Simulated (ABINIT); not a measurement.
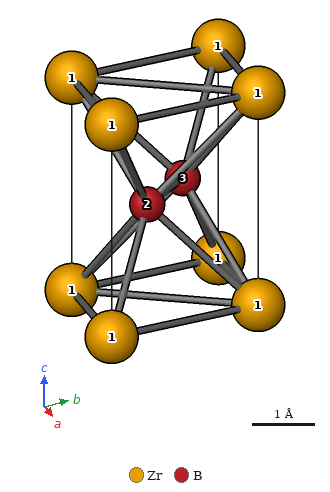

Figure 1. The structure as given in the input (ball-and-stick view of the cell of the calculation, seen slightly off an axis; atoms are numbered from 1 in the order of the input).

# Electronic-structure run of ZrB2 (part 1 of 4)

ZrB2 (P6/mmm, 3 atoms in the cell), computed with Kohn-Sham DFT of a periodic cell, revPBE, JTH PAW PBE v2.0, no spin polarisation (ABINIT 10.8.3).

The structure derives from an entry of the Crystallography Open Database.

## Log
```
.Version 10.8.3 of ABINIT
 DATASET    1 : space group P6/m m m (#191); Bravais hP (primitive hexag.)
================================================================================
 Values of the parameters that define the memory need for DATASET  1.
     intxc =       0    ionmov =       0      iscf =      17    lmnmax =      18
     lnmax =       6     mgfft =      27  mpssoang =       3    mqgrid =    3001
     natom =       3  nloc_mem =       2    nspden =       1   nspinor =       1
    nsppol =       1      nsym =      24    n1xccc =       1    ntypat =       2
    occopt =       3   xclevel =       2
       mpw =         720          nfft =       15552          nkpt =          70
 PAW method is used; the additional fine FFT grid is defined by:
   mgfftf=        36    nfftf =     36864
================================================================================
================================================================================

 DATASET    2 : space group P6/m m m (#191); Bravais hP (primitive hexag.)
================================================================================
 Values of the parameters that define the memory need for DATASET  2.
     intxc =       0    ionmov =       0      iscf =      -2    lmnmax =      18
     lnmax =       6     mgfft =      27  mpssoang =       3    mqgrid =    3001
     natom =       3  nloc_mem =       2    nspden =       1   nspinor =       1
    nsppol =       1      nsym =      24    n1xccc =       1    ntypat =       2
    occopt =       3   xclevel =       2
       mpw =         719          nfft =       15552          nkpt =          56
 PAW method is used; the additional fine FFT grid is defined by:
   mgfftf=        36    nfftf =     36864
================================================================================
================================================================================

--------------------------------------------------------------------------------
------------- Echo of variables that govern the present computation ------------
--------------------------------------------------------------------------------
 -outvars: echo values of preprocessed input variables --------
            acell      1.8897261259E+00  1.8897261259E+00  1.8897261259E+00 Bohr
              amu      9.12240000E+01  1.08110000E+01
             ecut      1.70000000E+01 Hartree
           enunit           1
           getden1          0
           getden2          1
             iscf1         17
             iscf2         -2
                       outvar_i_n : Printing only first  50 k-points.
              ixc          14
           jdtset        1    2
                       outvar_i_n : Printing only first  50 k-points.
           kptopt1          1
           kptopt2         -7
         kptrlatt       10    0    0      0   10    0      0    0    8
          kptrlen1     5.34112192E+01
          kptrlen2     3.00000000E+01
            natom           3
            nband1         13
            nband2         17
           nbdbuf1          0
           nbdbuf2          2
           ndtset           2
           ndivsm1          0
           ndivsm2          5
            ngfft          24      24      27
          ngfftdg          32      32      36
             nkpt1         70
             nkpt2         56
            nstep         100
             nsym          24
           ntypat           2
                       prtocc : prtvol=0, do not print more k-points.
           occopt           3
        pawecutdg      3.40000000E+01 Hartree
         pawxcdev           0
        prtebands           0
           prteig1          0
           prteig2          1
            prtwf           0
            rprim      3.1700000000E+00  0.0000000000E+00  0.0000000000E+00
                      -1.5850000000E+00  2.7453005300E+00  0.0000000000E+00
                       0.0000000000E+00  0.0000000000E+00  3.5330000000E+00
           shiftk1     0.00000000E+00  0.00000000E+00  0.00000000E+00
           shiftk2     5.00000000E-01  5.00000000E-01  5.00000000E-01
          spgroup         191
           tolvrs1     1.00000000E-09
           tolvrs2     0.00000000E+00
           tolwfr1     0.00000000E+00
           tolwfr2     1.00000000E-12
           tsmear      1.83747000E-03 Hartree
            typat      1  2  2
           useylm           1
                       outvars : Printing only first  50 k-points.
           xangst      0.0000000000E+00  0.0000000000E+00  0.0000000000E+00
                       1.5850000000E+00  9.1510017667E-01  1.7665000000E+00
                      -5.8094647989E-17  1.8302003533E+00  1.7665000000E+00
            xcart      0.0000000000E+00  0.0000000000E+00  0.0000000000E+00
                       2.9952159096E+00  1.7292887117E+00  3.3382012014E+00
                      -1.0978297408E-16  3.4585774233E+00  3.3382012014E+00
             xred      0.0000000000E+00  0.0000000000E+00  0.0000000000E+00
                       6.6666666667E-01  3.3333333333E-01  5.0000000000E-01
                       3.3333333333E-01  6.6666666667E-01  5.0000000000E-01
            znucl       40.00000    5.00000

================================================================================

 chkinp: Checking input parameters for consistency, jdtset=   1.

 chkinp: Checking input parameters for consistency, jdtset=   2.

================================================================================
== DATASET  1 ==================================================================

--- !DatasetInfo
iteration_state: {dtset: 1, }
dimensions: {natom: 3, nkpt: 70, mband: 13, nsppol: 1, nspinor: 1, nspden: 1, mpw: 720, }
cutoff_energies: {ecut:  17.0, pawecutdg:  34.0, }
electrons: {nelect:   1.80000000E+01, charge:   0.00000000E+00, occopt:   3.00000000E+00, tsmear:   1.83747000E-03, }
meta: {optdriver: 0, ionmov: 0, optcell: 0, iscf: 17, paral_kgb: 0, }
...

 Exchange-correlation functional for the present dataset will be:
  GGA: revPBE functional - ixc=14
  Zhang and Yang, PRL 80, 890 (1998)

 Real(R)+Recip(G) space primitive vectors, cartesian coordinates (Bohr,Bohr^-1):
 R(1)=  5.9904318  0.0000000  0.0000000  G(1)=  0.1669329  0.0963787  0.0000000
 R(2)= -2.9952159  5.1878661  0.0000000  G(2)=  0.0000000  0.1927575  0.0000000
 R(3)=  0.0000000  0.0000000  6.6764024  G(3)=  0.0000000  0.0000000  0.1497813
 Unit cell volume ucvol=  2.0748629E+02 bohr^3
 Angles (23,13,12)=  9.00000000E+01  9.00000000E+01  1.20000000E+02 degrees

 Coarse grid specifications (used for wave-functions):

 getcut: wavevector=  0.0000  0.0000  0.0000  ngfft=  24  24  27
         ecut(hartree)=     17.000   => boxcut(ratio)=   2.09817

 Fine grid specifications (used for densities):

 getcut: wavevector=  0.0000  0.0000  0.0000  ngfft=  32  32  36
         ecut(hartree)=     34.000   => boxcut(ratio)=   2.03511

--- Pseudopotential description ------------------------------------------------
- pspini: atom type   1  psp file is ./Zr.GGA_PBE-JTH.xml
 Pseudopotential format is: paw10
 basis_size (lnmax)=  6 (lmn_size= 18), orbitals=   0   0   1   1   2   2
 Spheres core radius: rc_sph= 2.22030268
 Shapefunction is BESSEL type: shapef(r,l)=aa(1,l)*jl(q(1,l)*r)+aa(2,l)*jl(q(2,l)*r)
 Radius for shape functions =  2.22030268
 Compensation charge density is not taken into account in XC energy/potential

- pspini: atom type   2  psp file is ./B.GGA_PBE-JTH.xml
 Pseudopotential format is: paw10
 basis_size (lnmax)=  4 (lmn_size=  8), orbitals=   0   0   1   1
 Spheres core radius: rc_sph= 1.70616958
 Shapefunction is SIN type: shapef(r)=[sin(pi*r/rshp)/(pi*r/rshp)]**2
 Radius for shape functions =  1.40269776
 Compensation charge density is not taken into account in XC energy/potential

   4.31815220E+02                                ecore*ucvol(ha*bohr**3)
--------------------------------------------------------------------------------

================================================================================

--- !BeginCycle
iteration_state: {dtset: 1, }
solver: {iscf: 17, nstep: 100, nline: 4, wfoptalg: 10, }
tolerances: {tolvrs: 1.00E-09, }
...

     iter   Etot(hartree)      deltaE(h)  residm     nres2
 ETOT  1  -53.225189321039    -5.323E+01 3.262E-01 9.404E+00
 ETOT  2  -53.251598913556    -2.641E-02 3.448E-02 6.266E-01
 ETOT  3  -53.252184619650    -5.857E-04 5.588E-03 1.326E-01
 ETOT  4  -53.252281972901    -9.735E-05 1.540E-03 4.693E-04
 ETOT  5  -53.252284717056    -2.744E-06 1.547E-03 6.311E-05
 ETOT  6  -53.252284819620    -1.026E-07 4.752E-04 3.755E-06
 ETOT  7  -53.252284820809    -1.189E-09 4.064E-04 1.284E-07
 ETOT  8  -53.252284821270    -4.618E-10 2.214E-04 1.689E-08
 ETOT  9  -53.252284821206     6.456E-11 1.729E-04 3.831E-10

 At SCF step    9       nres2   =  3.83E-10 < tolvrs=  1.00E-09 =>converged.

 Cartesian components of stress tensor (hartree/bohr^3)
  sigma(1 1)= -1.01737798E-04  sigma(3 2)=  0.00000000E+00
  sigma(2 2)= -1.01737798E-04  sigma(3 1)=  0.00000000E+00
  sigma(3 3)= -1.29045768E-04  sigma(2 1)=  0.00000000E+00

--- !ResultsGS
iteration_state: {dtset: 1, }
comment   : Summary of ground state results
lattice_vectors:
- [  5.9904318,   0.0000000,   0.0000000, ]
- [ -2.9952159,   5.1878661,   0.0000000, ]
- [  0.0000000,   0.0000000,   6.6764024, ]
lattice_lengths: [   5.99043,    5.99043,    6.67640, ]
lattice_angles: [ 90.000,  90.000, 120.000, ] # degrees, (23, 13, 12)
lattice_volume:   2.0748629E+02
convergence: {deltae:  6.456E-11, res2:  3.831E-10, residm:  1.729E-04, diffor: null, }
etotal    :  -5.32522848E+01
entropy   :   0.00000000E+00
fermie    :   4.59881307E-01
cartesian_stress_tensor: # hartree/bohr^3
- [ -1.01737798E-04,   0.00000000E+00,   0.00000000E+00, ]
- [  0.00000000E+00,  -1.01737798E-04,   0.00000000E+00, ]
- [  0.00000000E+00,   0.00000000E+00,  -1.29045768E-04, ]
pressure_GPa:   3.2610E+00
xred      :
- [  0.0000E+00,   0.0000E+00,   0.0000E+00, Zr]
- [  6.6667E-01,   3.3333E-01,   5.0000E-01,  B]
- [  3.3333E-01,   6.6667E-01,   5.0000E-01,  B]
cartesian_forces: # hartree/bohr
- [ -0.00000000E+00,  -2.16261461E-30,  -0.00000000E+00, ]
- [ -0.00000000E+00,   2.37887607E-29,  -0.00000000E+00, ]
- [ -0.00000000E+00,  -2.16261461E-29,  -0.00000000E+00, ]
force_length_stats: {min:   2.16261461E-30, max:   2.37887607E-29, mean:   1.58591738E-29, }
...

 Integrated electronic density in atomic spheres:
 ------------------------------------------------
 Atom  Sphere_radius  Integrated_density
    1        2.22030          9.12470757
    2        1.70617          1.81459776
    3        1.70617          1.81459776

================================================================================

 ----iterations are completed or convergence reached----

 Mean square residual over all n,k,spin=   83.030E-08; max=  17.286E-05
 reduced coordinates (array xred) for    3 atoms
       0.000000000000      0.000000000000      0.000000000000
       0.666666666667      0.333333333333      0.500000000000
       0.333333333333      0.666666666667      0.500000000000
 rms dE/dt=  5.6097E-29; max dE/dt=  1.0097E-28; dE/dt below (all hartree)
    1       0.000000000000      0.000000000000      0.000000000000
    2       0.000000000000     -0.000000000000      0.000000000000
    3       0.000000000000      0.000000000000      0.000000000000

 cartesian coordinates (angstrom) at end:
    1      0.00000000000000     0.00000000000000     0.00000000000000
    2      1.58500000000000     0.91510017666667     1.76650000000000
    3     -0.00000000000000     1.83020035333333     1.76650000000000

 cartesian forces (hartree/bohr) at end:
    1     -0.00000000000000    -0.00000000000000    -0.00000000000000
    2     -0.00000000000000     0.00000000000000    -0.00000000000000
    3     -0.00000000000000    -0.00000000000000    -0.00000000000000
 frms,max,avg= 1.0740744E-29 2.3788761E-29   0.000E+00  0.000E+00  0.000E+00 h/b

 cartesian forces (eV/Angstrom) at end:
    1     -0.00000000000000    -0.00000000000000    -0.00000000000000
    2     -0.00000000000000     0.00000000000000    -0.00000000000000
    3     -0.00000000000000    -0.00000000000000    -0.00000000000000
 frms,max,avg= 5.5231126E-28 1.2232673E-27   0.000E+00  0.000E+00  0.000E+00 e/A
 length scales=  1.889726125908  1.889726125908  1.889726125908 bohr
              =  1.000000000000  1.000000000000  1.000000000000 angstroms
 Fermi (or HOMO) energy (eV) =  12.51401   Average Vxc (eV)= -12.43437
 Eigenvalues (   eV  ) for nkpt=  70  k points:
 kpt#   1, nband= 13, wtk=  0.00125, kpt=  0.0000  0.0000  0.0000 (reduced coord)
 -36.07058  -14.24802  -13.70301  -13.70301   -0.17863    9.97221    9.97221   10.01609
  10.24023   15.99613   15.99613   16.78783   16.78784
 prteigrs : prtvol=0 or 1, do not print more k-points.

--- !EnergyTerms
iteration_state     : {dtset: 1, }
comment             : Components of total free energy in Hartree
kinetic             :  1.57139418510969E+01
hartree             :  6.87404694543988E+00
xc                  : -9.12959981173352E+00
Ewald energy        : -4.82953939517116E+01
psp_core            :  2.08117475966509E+00
local_psp           : -3.20575452631184E+01
PAW spherical_terms :  1.15611943960644E+01
internal            : -5.32521810742973E+01
'-kT*entropy'       : -1.04795025798758E-04
total_energy        : -5.32522858693231E+01
total_energy_eV     : -1.44906851927155E+03
...

--- !EnergyTermsDC
iteration_state     : {dtset: 1, }
comment             : '"Double-counting" decomposition of free energy'
band_energy         : -3.05865001927620E+00
Ewald energy        : -4.82953939517116E+01
psp_core            :  2.08117475966509E+00
xc_dc               : -5.37722725687195E+00
PAW spherical_terms :  1.39791644201462E+00
internal            : -5.32521800261800E+01
'-kT*entropy'       : -1.04795025798758E-04
total_energy_dc     : -5.32522848212058E+01
total_energy_dc_eV  : -1.44906849075082E+03
...

--- !EnergyTermsWithPAWCore
iteration_state     : {dtset: 1, }
comment             : 'Components of total free energy, including PAW core contributions'
Total energy        : -3.64884540884313E+03
Total energy DC     : -3.64884540779501E+03
Total energy (eV)   : -9.92901417719048E+04
Total energy DC (eV): -9.92901417433840E+04
...

 Cartesian components of stress tensor (hartree/bohr^3)
  sigma(1 1)= -1.01737798E-04  sigma(3 2)=  0.00000000E+00
  sigma(2 2)= -1.01737798E-04  sigma(3 1)=  0.00000000E+00
  sigma(3 3)= -1.29045768E-04  sigma(2 1)=  0.00000000E+00

-Cartesian components of stress tensor (GPa)         [Pressure=  3.2610E+00 GPa]
- sigma(1 1)= -2.99322937E+00  sigma(3 2)=  0.00000000E+00
- sigma(2 2)= -2.99322937E+00  sigma(3 1)=  0.00000000E+00
- sigma(3 3)= -3.79665758E+00  sigma(2 1)=  0.00000000E+00

================================================================================
== DATASET  2 ==================================================================

--- !DatasetInfo
iteration_state: {dtset: 2, }
dimensions: {natom: 3, nkpt: 56, mband: 17, nsppol: 1, nspinor: 1, nspden: 1, mpw: 719, }
cutoff_energies: {ecut:  17.0, pawecutdg:  34.0, }
electrons: {nelect:   1.80000000E+01, charge:   0.00000000E+00, occopt:   3.00000000E+00, tsmear:   1.83747000E-03, }
meta: {optdriver: 0, ionmov: 0, optcell: 0, iscf: -2, paral_kgb: 0, }
...

 mkfilename : getden/=0, take file _DEN from output of DATASET   1.
```

Run time: the revPBE band structure behind this (3 atoms in its input) took 25 s (wall time) on one thread of Arm Neoverse V2. Command: `abinit run.abi > log 2>&1`. The host was shared, so the time is rough.
